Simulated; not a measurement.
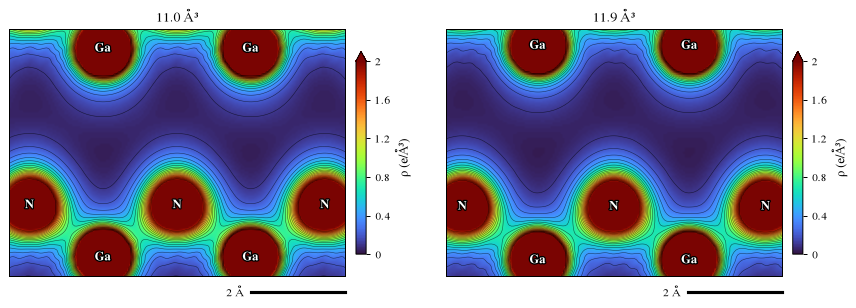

GaN. The valence electron density of cells scaled evenly to different volumes (given per atom above each panel), on the (11̄0) plane of each (indices in the axes of the cell below), at one length scale and on one colour scale.

A structure from a database of computed crystals, not necessarily the ambient phase.

These are results of Kohn-Sham DFT of a periodic cell, B3LYP5, built-in PAW, not measurements.

The density is the valence pseudo-density of a PAW calculation; it isn't the true density close to the nuclei.

The largest cell:

```
Ga N
1.0
     0.00000    2.28316    2.28316
     2.28316    0.00000    2.28316
     2.28316    2.28316    0.00000
Ga N
1 1
Direct
  0.00000 0.00000 0.00000
  0.25000 0.25000 0.25000
```

| volume (Å³/atom) | Ga–N contact in the plane (Å) | ρ at its midpoint (e/Å³) | pressure (GPa) | gap on the mesh (eV) | 
| --- | --- | --- | --- | --- |
| 10.99 | 1.925 | 0.780 | 13.1 | 3.71 | 
| 11.21 | 1.938 | ? | ? | ? | 
| 11.90 | 1.977 | 0.711 | −3.1 | 3.10 | 

Question: Estimate the missing row, and compare with the calculation.

Answer: Over the known rows ln ρ falls by 1.78 per Å of Ga–N distance (the line through the two), which gives 0.762 e/Å³ at 1.938 Å; the calculation gives 0.760 e/Å³. For the pressure, a straight line in volume between the neighbouring rows gives 9.2 GPa; the calculation gives 8.4, lower because pressure rises ever faster on compression. For the gap on the mesh, a straight line in volume between the neighbouring rows gives 3.56 eV; the calculation gives 3.55.

Run times: 3 timed runs behind this (B3LYP5 single point; inputs of 2 atoms) took 6.9 to 7.2 s of wall time each, on 2 threads of AMD EPYC 7B13 (Zen 3). Launch command: `dft run input.yaml --threads 2 --pin off --max-ram 5632MiB --backend cpu --events-out ev --progress --plain --runs-dir out`. The hosts were shared, and the program was a development build.
